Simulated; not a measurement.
## A point defect in HfSiO4: an electron-density study

Supercell: a = 6.57 Å, b = 6.57 Å, c = 11.93 Å, α = 90.00°, β = 90.00°, γ = 90.00°.

Computed with DFT PBE, scalar-relativistic, plane waves, PAW.

Core electrons are frozen (PAW), so the maps are meaningful between the atoms, not at the nuclei.

Part 1: The defect

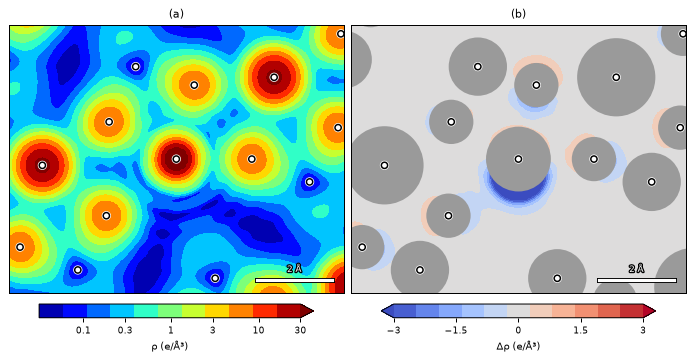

A point defect in HfSiO4, in a 48-site supercell (relaxed): (a) valence pseudo-density and (b) its difference from the perfect crystal, on a plane through the defect site (centre) and two of its neighbours; periodic copies of the defect may show near the edges. Circles mark nuclei; grey discs cover the cores in (b).

Host space group I4_1/amd; k mesh 2×2×1, Gaussian smearing of 0.05 eV; spin-polarised. Periodic copies of the defect are only 6.6 Å apart, so its states may overlap. The defect started at one place with small seeded moments; other sites and spin states weren't tried.

Q: Which defect is it: an oxygen vacancy, Cu on a hafnium site or interstitial Li?

A: Cu on a hafnium site: the site holds an atom whose density differs from that of its host twins. Counted by group (filled d shells left out), the cell holds 3 valence electrons fewer than the perfect one.

Part 2: Spin

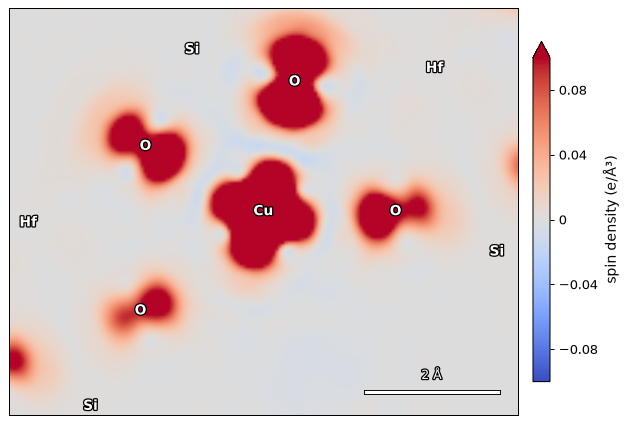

*Cu on a hafnium site in HfSiO4 (48-site supercell, relaxed). Spin density (up less down): a map on a plane through the defect site (centre) and two of its neighbours; periodic copies of the defect may show near the edges.*

Q: How large is the moment, and where does it sit?

A: The supercell carries 1.7 μB, not a whole number, so levels are partly filled under the smearing. The unpaired spin is localised: about 70 % of it stands above the even share that like atoms far from the site hold, and about 60 % lies on the six atoms within 2.1 Å of the site, out of 48. The largest shares are on the Cu atom at the site (30 %), one O atom 2.0 Å from the site (15 %), two O atoms 2.7 Å from the site (20 % together) and two O atoms 2.0 Å from the site (10 % together). Shares are sums over atomic cells sized by the Bader volumes, so neighbours' cells catch the tails of the central atom's orbitals, and their own moments can be near zero or opposite. The cell has no gap at its Fermi level, so the moment rests on partly filled levels; PBE's spreading of carriers and the small cell can cause this, and an isolated defect may keep a whole moment.

Part 3: Changing the charge

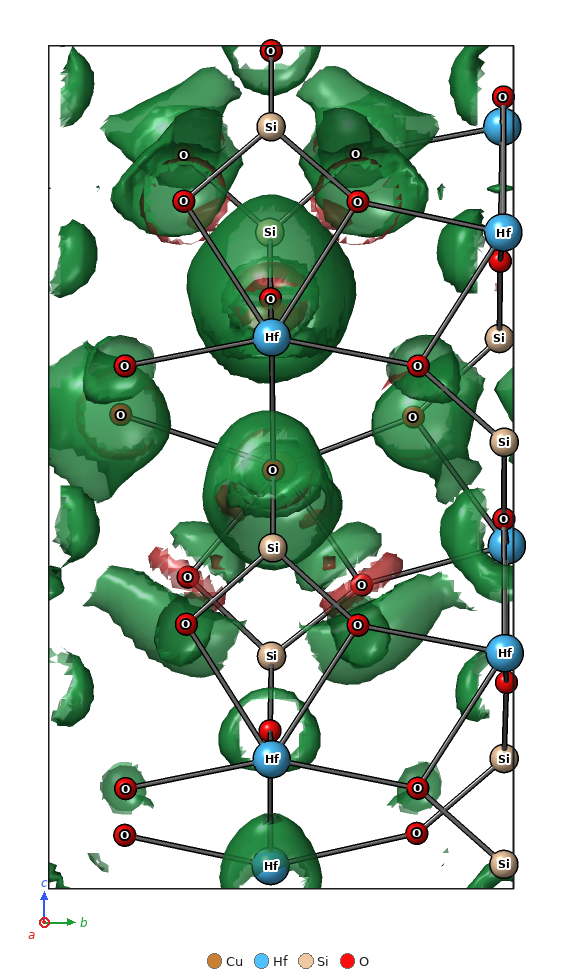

*Cu on a hafnium site in HfSiO4 (48-site supercell, charge −1 at the neutral defect's positions). Change of density from the neutral defect, for each electron added, positive where density is gained: green surfaces at +0.004 and red ones at −0.004 1/Å³, in the supercell (defect at the centre) seen along the a axis (the regions close to the nuclei are left out). Cores are masked to 0.9 Å (Cu), 1.0 Å (Hf), 0.8 Å (Si) and 0.6 Å (O).*

Host space group I4_1/amd; k mesh 2×2×1, Gaussian smearing of 0.05 eV; spin-polarised; the charge is compensated by a uniform background, with no correction for the cell's size. The Cu atom has relaxed 0.4 Å away from where it was put; distances are from its end position. Periodic copies of the defect are only 6.6 Å apart, so its states may overlap. The defect started at one place with small seeded moments; other sites and spin states weren't tried.

Q: Does the defect hold the charge?

A: The map is the change of the whole density, so it holds the host's screening as well as the carrier: about 20 % of it stands above the even share that like atoms far from the site hold, and about 20 % lies on the six atoms within 2.1 Å of the site, out of 48. The largest shares are on two O atoms 2.7 Å from the site (15 % together). Shares are sums over atomic cells sized by the Bader volumes. The moment goes from 1.7 to 1.3 μB; a value that isn't whole means levels partly filled, by the smearing or over the k-points. The charged cell has no gap at its Fermi level and the moment changes by less than the charge: the charge is exchanged largely with partly filled bands or levels, so in this small cell it isn't a clean charge state of the defect, whatever the isolated defect does. The neutral cell has no gap at its Fermi level: its highest electrons sit in a partly filled band, so moments needn't be whole; PBE's narrow gaps, its spreading of carriers and the small cell can add to this.

Time and hardware: 4 timed runs behind this (inputs of 48 atoms) needed 5.1 s to 2.1 min of wall time each, on 4 threads of Intel Xeon 6975P-C (Granite Rapids). Launch command: `dft run input.yaml --threads 4 --pin off --max-ram 10240MiB --backend cpu --events-out ev --progress --plain --runs-dir out`. The machines were shared with other jobs. The program was a development build.
